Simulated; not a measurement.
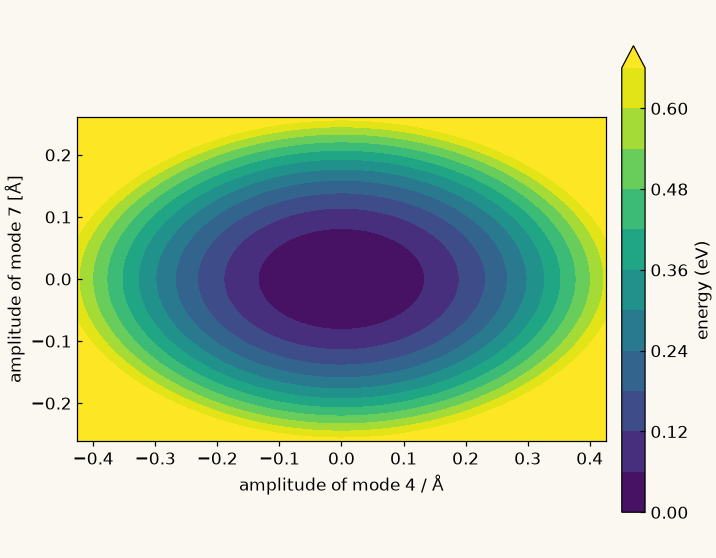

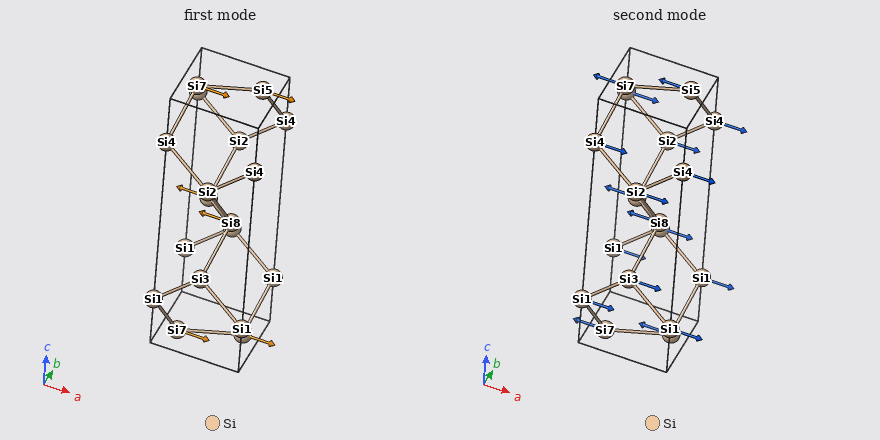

Energy landscape of Si (I4/mmm, No. 139; 8 atoms in the cell). The energy is mapped over two normal modes frozen in (zone-centre modes of the 8-atom cell of this scan, which folds in the wave vector (0, 0, 1/2) of the primitive cell). First axis: amplitude of mode 4 (126 cm⁻¹), largest displacement. Second axis: amplitude of mode 7 (146 cm⁻¹), largest displacement. Nothing is relaxed (the cell and all other modes fixed). The scan uses an 11 × 11 grid; 36 points were computed and 85 follow by symmetry. Points are written as (first, second). Energies: eV per cell, counted from the lowest grid point. The band gap closes in part of the range. Level of theory: DFT PBE, scalar-relativistic, plane waves, PAW. Settings: cutoff 420 eV, k-mesh 10×10×4 in the order of the run's cell vectors, gaussian smearing 0.05 eV, no spin polarisation.

The picture shows filled contours, one colour for all values above the top of the scale. Between grid points the surface is interpolated. The second picture is the structure at the lowest point

**Where are the wells?**

The lowest grid point is at (0.000 Å, 0.000 Å). No other kind of well shows on this grid. The highest grid point, (−0.426 Å, −0.261 Å), lies 1.36 eV above the lowest.

The input of one point:

```yaml
crystal:
  lattice:
    - [0.0, 0.0, 3.8608359371]
    - [3.3455832253, -3.3455832253, -1.9304179686]
    - [6.6911664507, 6.6911664507, 0.0]
  atoms:
    - { symbol: Si, position: [0.0, 0.0, 0.1786105076] }
    - { symbol: Si, position: [0.5, 0.0, 0.6786105076] }
    - { symbol: Si, position: [0.5, 0.0, 0.3213894924] }
    - { symbol: Si, position: [0.0, 0.0, 0.8213894924] }
    - { symbol: Si, position: [0.8213894924, 0.6427789847, 0.0] }
    - { symbol: Si, position: [0.3213894924, 0.6427789847, 0.5] }
    - { symbol: Si, position: [0.1786105076, 0.3572210153, 0.0] }
    - { symbol: Si, position: [0.6786105076, 0.3572210153, 0.5] }
basis:
  ecutwfc: 420
kpoints:
  mp_grid: { grid: [10, 10, 4] }
hamiltonian:
  xc: pbe
  pseudopotentials: { kind: paw, paw: { folder: soft_1 } }
scf:
  occupations: { method: gaussian, width: 0.05 }
output:
  forces: true
  stress: true
  eigenvalues: true
```

Each point was launched as `dft run input.yaml --threads 2 --pin off --max-ram 4096MiB --backend cpu --events-out ev --progress --plain --runs-dir out`. Time for the 36 points that were run: 19 min on 2 threads of Arm Neoverse N1, on a shared host.
